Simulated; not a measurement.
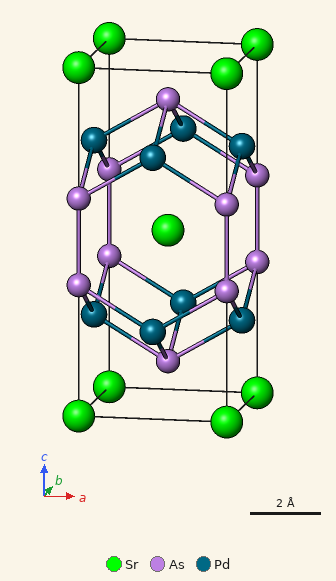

Normal modes of solid SrAs2Pd2, space group I4/mmm (No. 139), at the zone centre. Style: ball-and-stick. Shown: the conventional cell (2 times the calculation's cell), slightly off an axis. Lengths and directions refer to the drawn axes. Only the shorter bonds are drawn.

These are results of DFT PBEsol, scalar-relativistic, plane waves, PAW, not measurements. Settings: plane-wave cutoff 420 eV; k-point mesh 12 × 12 × 12; occupations fermi dirac; smearing width 0.15 eV; no spin polarisation.

The frequencies depend somewhat on the k-mesh and the smearing.

### List the optical modes.

The calculation's cell holds 5 atoms, so there are 12 optical modes, in 8 levels. The optical modes span 2E_g + B₁g + 2E_u + 2A₂u + A₁g. No level is unstable.

| level | symmetry | frequency (cm⁻¹) | activity |
| --- | --- | --- | --- |
| 1 | E_g | 33 | Raman-active |
| 2 | B₁g | 88 | Raman-active |
| 3 | E_u | 114 | infrared-active |
| 4 | A₂u | 127 | infrared-active |
| 5 | A₂u | 156 | infrared-active |
| 6 | E_u | 179 | infrared-active |
| 7 | E_g | 191 | Raman-active |
| 8 | A₁g | 207 | Raman-active |

In this calculation the crystal has no gap, so free carriers would screen its infrared response.

The modes drawn as arrows (one member of each degenerate set), 6 of the levels:

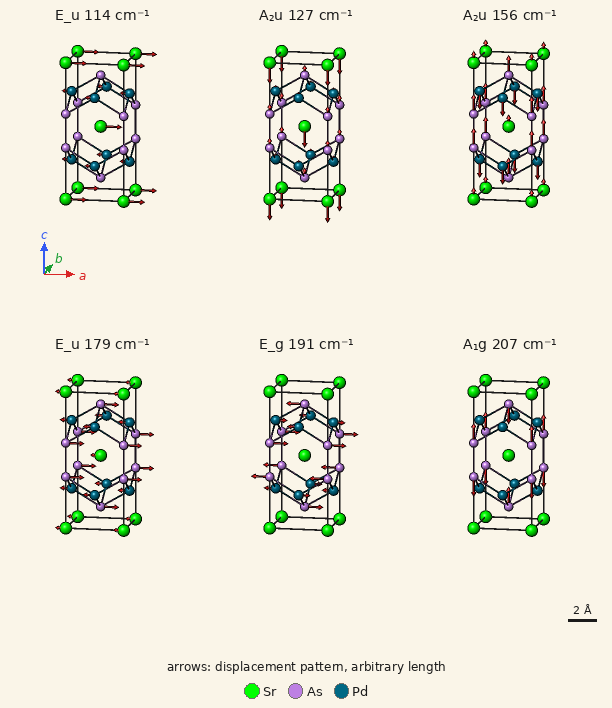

Run time: the PBEsol phonon run behind this took 8.5 min of wall time on 2 threads of Intel Xeon Platinum 8375C (Ice Lake), with a peak memory of 3.6 GiB. Command: `dft run input.yaml --threads 2 --pin off --max-ram 7168MiB --backend cpu --events-out ev --progress --plain --runs-dir out`. The host was shared, so the time is rough. The program was a development build.
